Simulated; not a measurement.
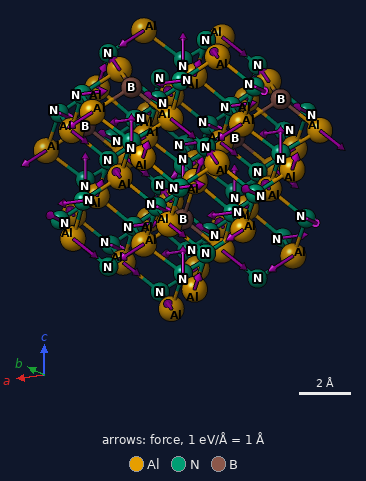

Starting geometry of a defect cell of composition Al₈BN₈ (cell charge +2) with the computed forces as purple arrows. Style: ball-and-stick. Shown: the atoms within 5.8 Å of the atom that moves most (axes of the conventional cell (4 times the calculation's cell)), from a free direction. Lengths and directions refer to the drawn axes.

Case: B interstitial, charge +2, atoms relaxed at the host's cell.

Method: DFT PBE, scalar-relativistic, plane waves, PAW.

The input:
```yaml
crystal:
  lattice:
    - [0.0, 4.4031742015, -4.4031742015]
    - [4.4031742015, 4.4031742015, 0.0]
    - [4.4031742015, 0.0, -4.4031742015]
  atoms:
    - { symbol: Al, position: [-0.0038741448, 0.0012913816, 0.5012913816] }
    - { symbol: Al, position: [0.0061671403, 0.5061671403, 0.481498579], spin: 0.091 }
    - { symbol: Al, position: [0.5012913816, 0.0012913816, 0.5012913816] }
    - { symbol: Al, position: [0.5012913816, 0.4961258552, 0.5012913816] }
    - { symbol: Al, position: [0.0061671403, -0.018501421, 1.0061671403], spin: 0.091 }
    - { symbol: Al, position: [0.0061671403, 0.5061671403, 1.0061671403], spin: 0.091 }
    - { symbol: Al, position: [0.5012913816, 0.0012913816, 0.9961258552] }
    - { symbol: Al, position: [0.481498579, 0.5061671403, 1.0061671403], spin: 0.091 }
    - { symbol: "N", position: [0.1281673474, 0.1218326526, 0.1281673474], spin: 0.091 }
    - { symbol: "N", position: [0.125, 0.625, 0.125] }
    - { symbol: "N", position: [0.6218326526, 0.1218326526, 0.1281673474], spin: 0.091 }
    - { symbol: "N", position: [0.6218326526, 0.6281673474, 0.1281673474], spin: 0.091 }
    - { symbol: "N", position: [0.1281673474, 0.1218326526, 0.6218326526], spin: 0.091 }
    - { symbol: "N", position: [0.1281673474, 0.6281673474, 0.6218326526], spin: 0.091 }
    - { symbol: "N", position: [0.625, 0.125, 0.625] }
    - { symbol: "N", position: [0.6218326526, 0.6281673474, 0.6218326526], spin: 0.091 }
    - { symbol: B, position: [0.875, 0.375, 0.875], spin: 0.091 }
  host:
    lattice:
      - [0.0, 2.2015871008, 2.2015871008]
      - [2.2015871008, 0.0, 2.2015871008]
      - [2.2015871008, 2.2015871008, 0.0]
    atoms:
      - { symbol: Al, position: [0.0, 0.0, 0.0] }
      - { symbol: "N", position: [0.75, 0.75, 0.75] }
total_charge: 2
basis:
  ecutwfc: 420
  xc_grid: 2
kpoints:
  mp_grid: { grid: [2, 2, 2], shift: [0.0, 0.0, 0.0] }
hamiltonian:
  xc: pbe
scf:
  occupations: { method: gaussian, width: 0.01 }
output:
  forces: true
  stress: false
  eigenvalues: true
  populations: true
  charged_corrections:
    defect_position: [0.875, 0.375, 0.875]
    epsilon: [[8.6591, 0.0, 0.0], [0.0, 8.6591, 0.0], [0.0, 0.0, 8.6591]]
  write_density: true
  write_potential: true
  elf: true
  volumetric_format: npy
magnetization:
  spin_polarized: true
relax:
  adjacent_minimum: "off"
  f_tol: 0.025
  max_steps: 45
```

Command:
```bash
dft run input.yaml --threads 4 --pin off --max-ram 8192MiB --backend cpu --events-out ev --progress --plain --runs-dir out
```

Question: What follows when this structure is relaxed?

Answer: It isn't relaxed: the largest force vector, on Al atoms, is 1.33 eV/Å. The atoms end up moving mostly along the starting forces (cosine between the two patterns 0.93). The largest moves, 0.060 Å, are those of N9, N11, N12, N13, N14 and N16. N16 goes along −c. By element the largest moves are N 0.060 Å, Al 0.027 Å. B stays in place. The cell stays as it was. Among the contacts that change: Al1–N13 1.898 → 1.939 Å, Al2–B17 2.001 → 2.027 Å, Al2–N10 1.813 → 1.786 Å, Al1–N15 1.887 → 1.863 Å. Among the angles between lasting bonds that change: Al2–N14–Al6 113.3° → 117.8°, N9–Al5–N11 107.5° → 105.0°, N9–Al5–B17 68.6° → 66.4°. Over 2 accepted moves (3 points after the start) the energy falls by 0.328 eV per cell of the calculation. The largest force component goes from 1.2 to 0.017 eV/Å. 1 step only repeated the SCF at the same geometry.

Limits of the set-up: the k-point mesh may be coarse for a cell with partly filled bands; the periodic images lie only 6.2 Å apart, so the values are limited by the cell's size; the cell is charged, on a uniform background, and energies carry no finite-size correction.

Timing: the PBE relaxation behind this (17 atoms in its input) took 4.7 s (wall time) on 4 threads of Arm Neoverse V2, with a peak memory of 0.5 GiB. The machine was shared, and the program was a development build.
